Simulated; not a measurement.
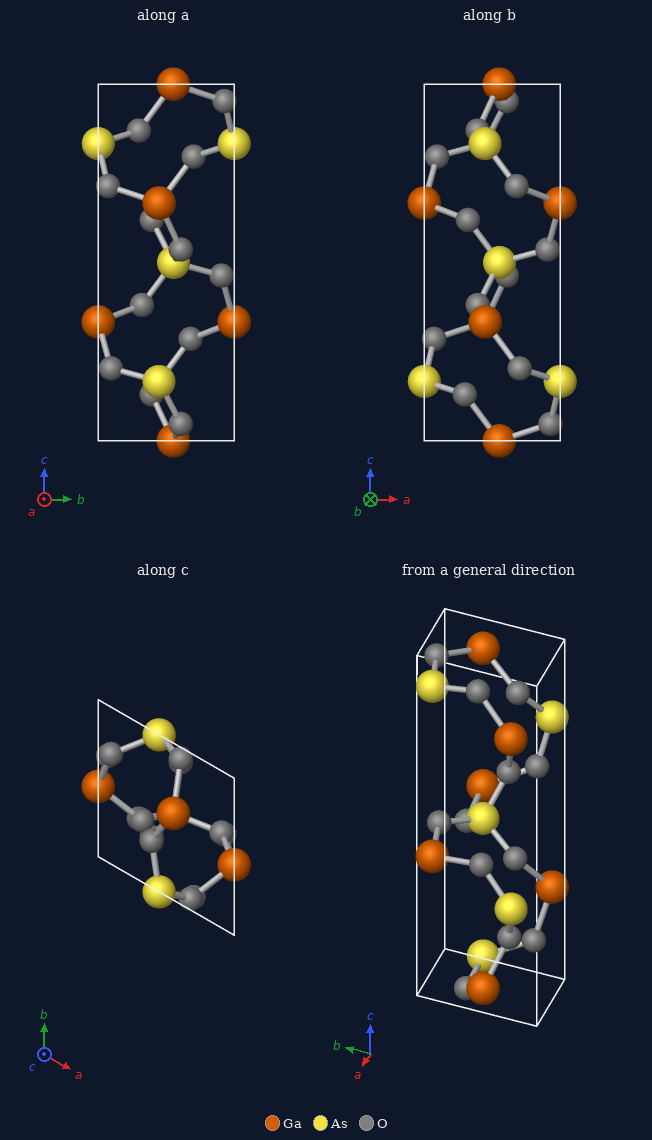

The figure gives a ball-and-stick picture of the atoms, viewed along the a axis, along the b axis, along the c axis and from a general direction. Atoms at the boundary of the conventional unit cell (the box) are drawn once for each face, edge or corner they touch.

A stick is drawn for As–O up to 2.15 Å, Ga–O up to 2.33 Å (cut-off distances).

Q: Find the formula by counting the atoms in the cell.

A: GaAsO₄. The cell holds 3 Ga, 3 As, 12 O, counting shared atoms by their share.

Q: What is the Hermann-Mauguin symbol of the space group?

A: P3_121 (No. 152), with Ga on 3a, As on 3b, O on 6c and O on 6c.

Q: What lies around O?

A: One Ga and one As in a bent arrangement.

Q: In how many dimensions do the bonds extend?

A: The bonds build a three-dimensional framework.

The cell started as a structure as deposited in the Crystallography Open Database. The atoms were relaxed in a fixed cell with DFT, PBE, plane-wave PAW, scalar-relativistic.

Timing: the run behind this (18 atoms in its input) took 73 s of wall time on one thread of Intel Xeon Platinum 8375C (Ice Lake). The host was shared, so the time is rough. The program was a development build.
